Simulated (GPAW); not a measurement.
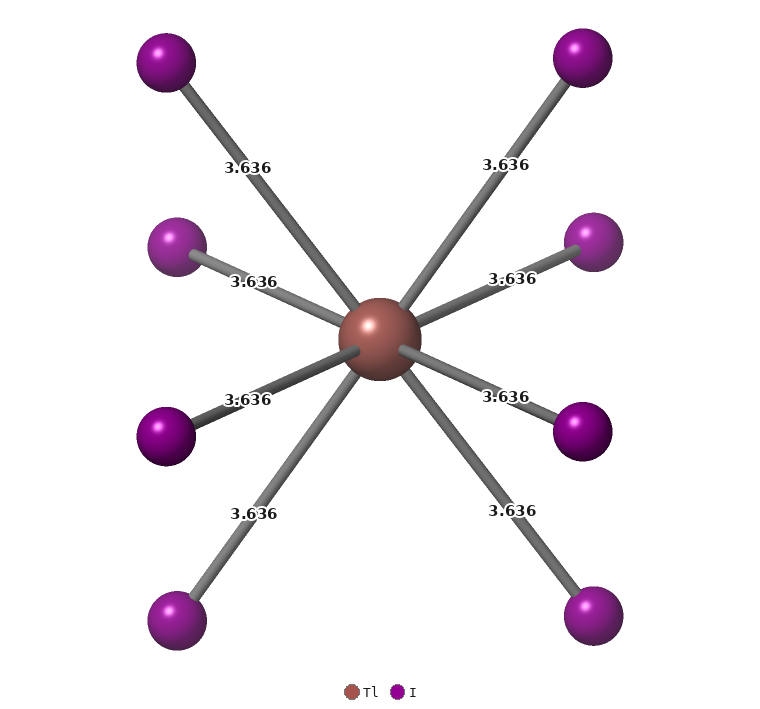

The surroundings of site Tl1 (at 0.000, 0.000, 0.000) in TlI (Pm-3m, No. 221), with bond lengths in Å.

Source of the atomic positions: an entry of the Crystallography Open Database, as set up for an electronic-structure calculation.

```
CELL_PARAMETERS angstrom
4.19800 0.00000 0.00000
0.00000 4.19800 0.00000
0.00000 0.00000 4.19800
ATOMIC_POSITIONS crystal
Tl 0.00000 0.00000 0.00000
I 0.50000 0.50000 0.50000
```

Bond valence s = exp((R0 − d)/b), R0 fitted to published crystal structures with b = 0.37 Å; R0 in Å: Tl+–I 2.827.

Q: Calculate the bond-valence sum of Tl1 from the bonds drawn.

A: 8 × 0.112 = 0.90 v.u., against a formal valence of 1: underbonded (bonds long for this ion) by 0.10.

Q: And over the whole structure?

A:
```
site              x, y, z  formal valence  bond-valence sum  difference
 Tl1  0.000, 0.000, 0.000              +1              0.90       -0.10
  I1  0.500, 0.500, 0.500              −1              0.90       -0.10
```

These sums include all anions within 5 Å. The global instability index (root mean square of the differences over all atoms) is 0.10 v.u.: moderate strain, common in real structures. The cell was not relaxed for this table, and a volume that is off by a few per cent shifts all sums together.

A run of the PBE single point behind this (2 atoms in its input) needed 7.9 s of wall time on one thread of Intel Xeon 6975P-C (Granite Rapids). The host was shared, so the time is rough.
